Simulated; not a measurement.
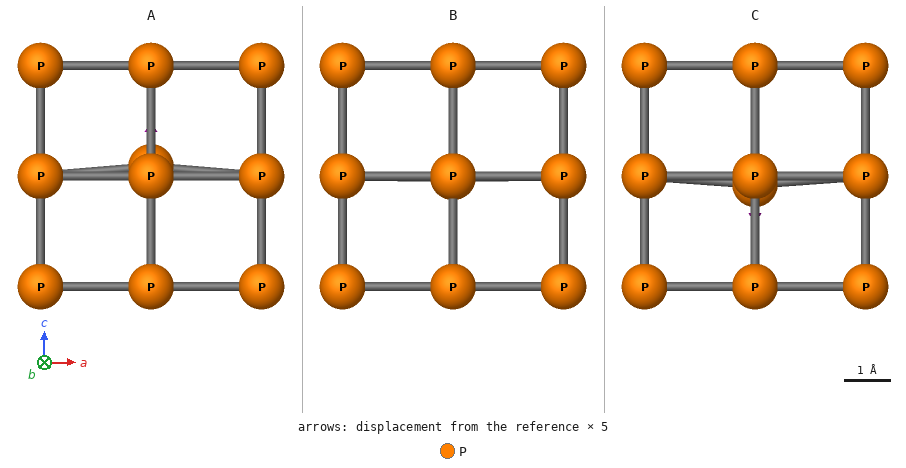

Frames of a one-coordinate scan of a crystal of P (Pm-3m). A ball-and-stick model of the cell of the calculation, seen along the b axis. Purple arrows: displacements from the reference.

All numbers below come from an electronic-structure code, DFT PBE+D3(BJ), scalar-relativistic, plane waves, PAW. (plane-wave cutoff 420 eV; k-point mesh 12 × 12 × 12; occupations gaussian; smearing width 0.15 eV; no spin polarisation). Energies (free energies at the smearing named) are counted from the relaxed crystal.

What is being scanned?

A P atom (one in each cell of 8 atoms) is moved towards the nearest copy of atom 2 (P) at 2.407 Å, all else fixed. In the frames the displacement is −0.20 Å (A), 0.025 Å (B), 0.175 Å (C). Their energies are 88.8 meV/cell, 1.2 meV/cell, 64.8 meV/cell.

Time and hardware: 9 of the runs behind this (PBE+D3(BJ) single point; inputs of 8 atoms) took 28 to 43 s of wall time each (median 32 s), on one thread of Intel Xeon Platinum 8488C (Sapphire Rapids). The hosts were shared, and the program was a development build.
